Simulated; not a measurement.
**What a change does: single-point calculation on CuO**

System: CuO (C2/c, 4 atoms in the cell).
Method of run A: Kohn-Sham DFT of a periodic cell, PBE with D3(BJ), built-in PAW, no spin polarisation.

The structure derives from an entry of the Crystallography Open Database. Text and figures count atoms from 1; the logs count them from 0 in places.

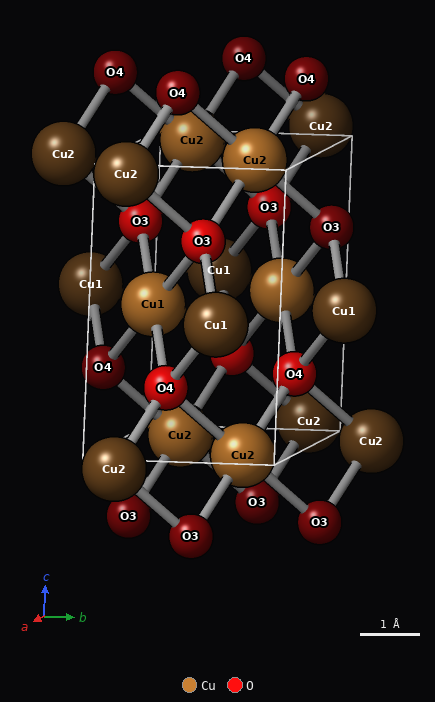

The structure (ball-and-stick view of the cell 2 times as large as that of the calculation, set on its symmetry axes, seen slightly off an axis; neighbours outside the cell are drawn fainter; atoms are numbered from 1 in the order of the input).

### Input file, run A
```yaml
crystal:
  lattice:
    - [2.2940437287, -1.6763657078, 0.0]
    - [2.2940437287, 1.6763657078, 0.0]
    - [-0.8326750593, 0.0, 4.9546185987]
  atoms:
    - { symbol: Cu, position: [0.5, 0.0, 0.5] }
    - { symbol: Cu, position: [0.0, 0.5, 0.0] }
    - { symbol: O, position: [0.4184, 0.5816, 0.75] }
    - { symbol: O, position: [0.5816, 0.4184, 0.25] }
hamiltonian:
  xc: pbe
  pseudopotentials: { kind: paw }
  dispersion: d3bj
kpoints:
  mp_grid: { grid: [10, 10, 5] }
scf:
  occupations: { method: fermi_dirac, width: 0.05 }
output:
  forces: true
  stress: true
  eigenvalues: true
```

Command:
```bash
dft run input.yaml --threads 2 --pin off --max-ram 5120MiB --backend cpu --events-out ev --progress --plain --runs-dir out
```

Hardware: 2 threads of Arm Neoverse V2, 24 GiB of memory available, shared host.

### Output, shortened to warnings, some set-up lines, iterations and results (run A)
```
Basis set: ecut = 420 eV, 759 PW (Γ), exchange–correlation on 40×40×72 points (8 copies of the dense FFT grid, shifted against one another)
Symmetry: 4 space group operations
k-points: 141 of 500
Initial density: superposition of atomic densities (neutral atoms: chi_scale 0, normalization atom), corrected by the library's trained network
[...]
SCF iter   1: F=—  HF=-14383.381545 eV  |F-HF|=—  |Δ(HF+E_count)|=         —  Δρ=5.23e-3  dr2=2.60e-3  ethr=1.77e-3  ⟨swp⟩=5.8  Hψ=14624  notcnv=0
SCF iter   2: F=—  HF=-14383.381022 eV  |F-HF|=—  |Δ(HF+E_count)|=   5.23e-4  Δρ=2.59e-3  dr2=7.79e-4  ethr=5.19e-6  ⟨swp⟩=2.0  Hψ=7721  notcnv=0
SCF iter   3: F=—  HF=-14383.380806 eV  |F-HF|=—  |Δ(HF+E_count)|=   2.16e-4  Δρ=4.27e-4  dr2=5.24e-5  ethr=1.56e-6  ⟨swp⟩=2.1  Hψ=6617  notcnv=0
SCF iter   4: F=—  HF=-14383.380810 eV  |F-HF|=—  |Δ(HF+E_count)|=   3.95e-6  Δρ=1.33e-4  dr2=5.39e-6  ethr=1.05e-7  ⟨swp⟩=2.5  Hψ=6651  notcnv=0
SCF iter   5: F=—  HF=-14383.380811 eV  |F-HF|=—  |Δ(HF+E_count)|=   6.26e-7  Δρ=6.70e-5  dr2=1.07e-6  ethr=1.08e-8  ⟨swp⟩=2.0  Hψ=6282  notcnv=0
SCF iter   6: F=—  HF=-14383.380811 eV  |F-HF|=—  |Δ(HF+E_count)|=   9.49e-8  Δρ=3.53e-5  dr2=2.53e-7  ethr=2.14e-9  ⟨swp⟩=2.0  Hψ=7491  notcnv=0
SCF iter   7: F=-14383.380811 eV  HF=-14383.380811 eV  |F-HF|=3.90e-9  |Δ(HF+E_count)|=   4.70e-8  Δρ=8.23e-6  dr2=1.94e-8  ethr=2.00e-10  ⟨swp⟩=4.7  Hψ=16529  notcnv=0
SCF 1 converged in 7 iterations: F = -14383.380811 eV  dr2 = 1.94e-8
SCF converged after 7 iterations
Free energy (F): -14383.380811 eV
Harris-Foulkes:  -14383.380811 eV  (|F-HF|=3.90e-9)
Internal energy: -14383.362378 eV  (E = F + TS)
E sigma→0 (E₀):  -14383.371595 eV
Entropy (-TS):   -0.018432 eV (-4.608 meV/atom)
Fermi energy:    13.549368 eV
--- Per-component energies (eV) ---
  E_band       = -804.187953
  E_kinetic    = 947.252298
  E_local      = -9433.523837  (includes V_loc(G=0)·N_el)
  E_nonlocal   = 878.900860
  E_hartree    = 4094.998891
  E_xc         = -325.511427
  E_vxc        = -418.037011  (∫ρ·V_xc dr)
  E_paw        = -3638.988860  (= ΣΔE_a)
  E_vpaw       = -968.786048  (= ΣTr[D̂ρ^β])
  E_aug_tail   = 0.005371  (compensation charges beyond the density's cutoff)
  E_ewald      = -6905.291809
  E_disp       = -1.203866  (pairwise vdW)
  E_smearing   = -0.018432  (= −TS)
  E_closure    = -0.000000  (closes the sum)
  Σ components = -14383.380811   (vs F -14383.380811, Δ=0.00e0)
--- Forces (eV/Å), atoms counted from 1 ---
  atom   1  Cu    -0.00000000    -0.00000000     0.00000000
  atom   2  Cu    -0.00000000     0.00000000    -0.00000000
  atom   3  O      0.00000000    -0.05076860     0.00000000
  atom   4  O      0.00000000     0.05076860     0.00000000
  max |Σ_I F_I| component: 2.52e-29 eV/Å
--- Stress (GPa, compression-positive) ---
       14.211283       0.000000      -2.896397
        0.000000      12.341795       0.000000
       -2.896399       0.000000      15.277661
  P = ⅓ Tr σ = 13.9436 GPa (139.436 kbar)
```

For run B the input was changed thus:
```diff
-  xc: pbe
+  xc: { exchange: rpw86, correlation: pbe }
-  dispersion: d3bj
+  dispersion: rvv10
```

What does this change do to the results?

The total energies belong to different models, so their difference says nothing on which is more stable or more accurate. The pressure goes from 13.94 to 22.14 GPa. The largest force goes from 0.051 to 0.003 eV/Å. The functional changes from PBE to one typed by its parts (see the changed lines). The number of SCF iterations is the same.

### Output, shortened to warnings, some set-up lines, iterations and results (run B)
```
Basis set: ecut = 420 eV, 759 PW (Γ), exchange–correlation on 48×48×80 points (8 copies of the dense FFT grid, shifted against one another)
Symmetry: 4 space group operations
k-points: 141 of 500
Initial density: superposition of atomic densities (neutral atoms: chi_scale 0, normalization atom), corrected by the library's trained network
[...]
SCF iter   1: F=—  HF=-14443.873259 eV  |F-HF|=—  |Δ(HF+E_count)|=         —  Δρ=2.47e-2  dr2=1.49e-1  ethr=1.77e-3  ⟨swp⟩=5.8  Hψ=14665  notcnv=0
SCF iter   2: F=—  HF=-14443.846097 eV  |F-HF|=—  |Δ(HF+E_count)|=   2.72e-2  Δρ=7.55e-3  dr2=1.51e-2  ethr=2.97e-4  ⟨swp⟩=2.8  Hψ=7665  notcnv=0
SCF iter   3: F=—  HF=-14443.842921 eV  |F-HF|=—  |Δ(HF+E_count)|=   3.18e-3  Δρ=3.06e-3  dr2=2.77e-3  ethr=3.01e-5  ⟨swp⟩=2.1  Hψ=6767  notcnv=0
SCF iter   4: F=—  HF=-14443.842470 eV  |F-HF|=—  |Δ(HF+E_count)|=   4.52e-4  Δρ=6.60e-4  dr2=9.59e-5  ethr=5.54e-6  ⟨swp⟩=2.4  Hψ=6316  notcnv=0
SCF iter   5: F=—  HF=-14443.842483 eV  |F-HF|=—  |Δ(HF+E_count)|=   1.33e-5  Δρ=1.35e-4  dr2=4.45e-6  ethr=1.92e-7  ⟨swp⟩=2.0  Hψ=6343  notcnv=0
SCF iter   6: F=—  HF=-14443.842483 eV  |F-HF|=—  |Δ(HF+E_count)|=   4.87e-7  Δρ=3.40e-5  dr2=3.83e-7  ethr=8.90e-9  ⟨swp⟩=2.5  Hψ=7283  notcnv=0
SCF iter   7: F=-14443.842483 eV  HF=-14443.842483 eV  |F-HF|=1.87e-8  |Δ(HF+E_count)|=   1.47e-7  Δρ=1.29e-5  dr2=5.68e-8  ethr=2.00e-10  ⟨swp⟩=4.2  Hψ=15848  notcnv=0
SCF 1 converged in 7 iterations: F = -14443.842483 eV  dr2 = 5.68e-8
SCF converged after 7 iterations
Free energy (F): -14443.842483 eV
Harris-Foulkes:  -14443.842483 eV  (|F-HF|=1.87e-8)
Internal energy: -14443.824134 eV  (E = F + TS)
E sigma→0 (E₀):  -14443.833308 eV
Entropy (-TS):   -0.018349 eV (-4.587 meV/atom)
Fermi energy:    13.588690 eV
--- Per-component energies (eV) ---
  E_band       = -805.757787
  E_kinetic    = 948.849354
  E_local      = -9416.119722  (includes V_loc(G=0)·N_el)
  E_nonlocal   = 865.219586
  E_hartree    = 4092.100019
  E_xc         = -322.837754
  E_vxc        = -416.981209  (∫ρ·V_xc dr)
  E_paw        = -3705.369680  (= ΣΔE_a)
  E_vpaw       = -970.927572  (= ΣTr[D̂ρ^β])
  E_aug_tail   = 0.004255  (compensation charges beyond the density's cutoff)
  E_ewald      = -6905.291809
  E_core_change = -0.378382  (= ΣΔE_core)
  E_smearing   = -0.018349  (= −TS)
  E_closure    = -0.000000  (closes the sum)
  Σ components = -14443.842483   (vs F -14443.842483, Δ=0.00e0)
--- Forces (eV/Å), atoms counted from 1 ---
  atom   1  Cu    -0.00000000     0.00000000     0.00000000
  atom   2  Cu    -0.00000000     0.00000000     0.00000000
  atom   3  O      0.00000000     0.00271526     0.00000000
  atom   4  O      0.00000000    -0.00271526     0.00000000
  max |Σ_I F_I| component: 4.34e-19 eV/Å
--- Stress (GPa, compression-positive) ---
       22.470198       0.000000      -3.368361
        0.000000      19.682752       0.000000
       -3.368355       0.000000      24.280141
  P = ⅓ Tr σ = 22.1444 GPa (221.444 kbar)
```

### The two runs side by side

```tsv
quantity	run A	run B
outcome	converged	converged
free energy per atom (eV)	−3595.8452	−3610.9606
energy per atom, smearing taken to zero (eV)	−3595.8429	−3610.9583
gap on the mesh (eV)	0.00	0.00
pressure (GPa)	13.94	22.14
largest force (eV/Å)	0.051	0.003
SCF iterations	7	7
irreducible k-points	141	141
plane waves at Γ	759	759
wall time (shared host)	3.2 s	3.6 s
```

For both runs: The run has no spin polarisation, so a magnetic state may lie lower. For run A: The cell is under a pressure of 13.9 GPa at this level, so it is not at its volume of zero pressure. For run B: Points of doubt noted for this run: forces on files of another functional. The cell is under a pressure of 22 GPa at this level, so it is not at its volume of zero pressure.
